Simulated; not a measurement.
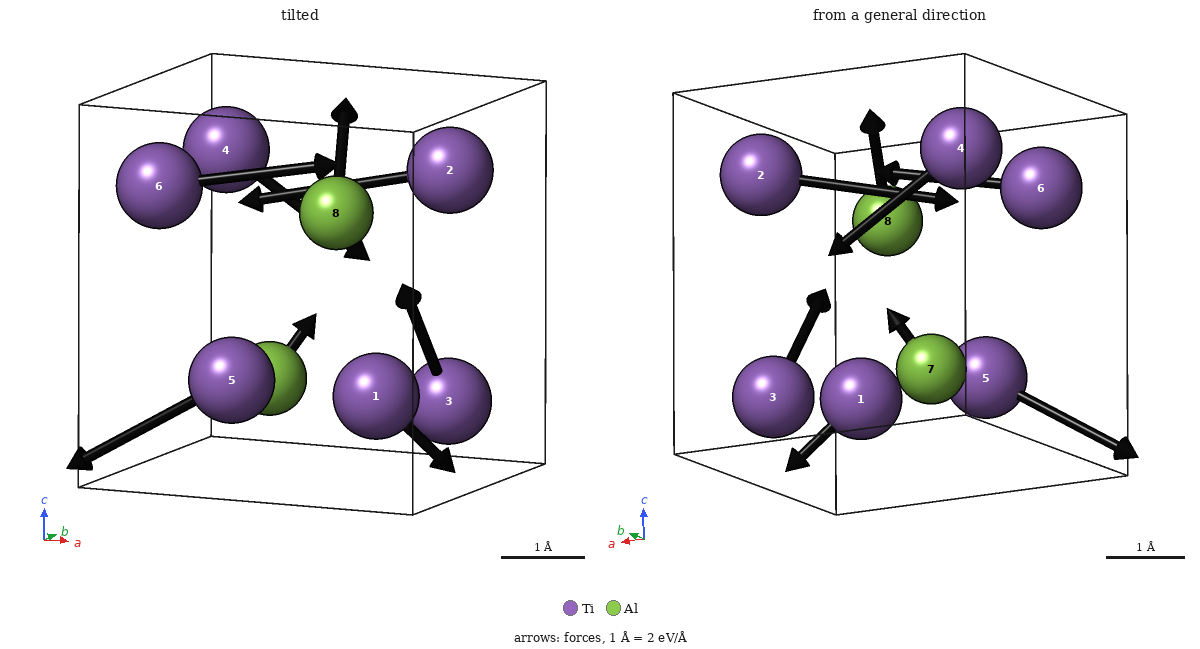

Spheres-only drawing of the structure, looking slightly off an axis and from a general direction. One simulation cell is framed, with atoms on its boundary repeated. The arrows are the computed forces on the atoms.

System: Ti₃Al. All computed values are from DFT PBEsol, scalar-relativistic, plane waves, PAW. Settings: a kinetic-energy cutoff of 420 eV, a 12×12×10 k-point grid, Gaussian smearing of 0.15 eV, no spin polarisation.

### Is this an equilibrium geometry?

No. The atoms still feel forces of up to about 4.3 eV/Å, far above a usual threshold of 0.01 to 0.03 eV/Å.

### Average the force magnitudes by element.

Mean magnitudes: about Ti 3.4 eV/Å, Al 1.9 eV/Å.

It goes back to a structure as deposited in the Crystallography Open Database. The cell was then strained or its atoms displaced on purpose. It was the input of a calculation with the program.

Timing: the PBEsol single point behind this (8 atoms in its input) took 56 s (wall time) on 2 threads of AMD EPYC 9R45 (Zen 5), with a peak memory of 2.8 GiB. The host was shared, so the time is rough. The program was a development build.
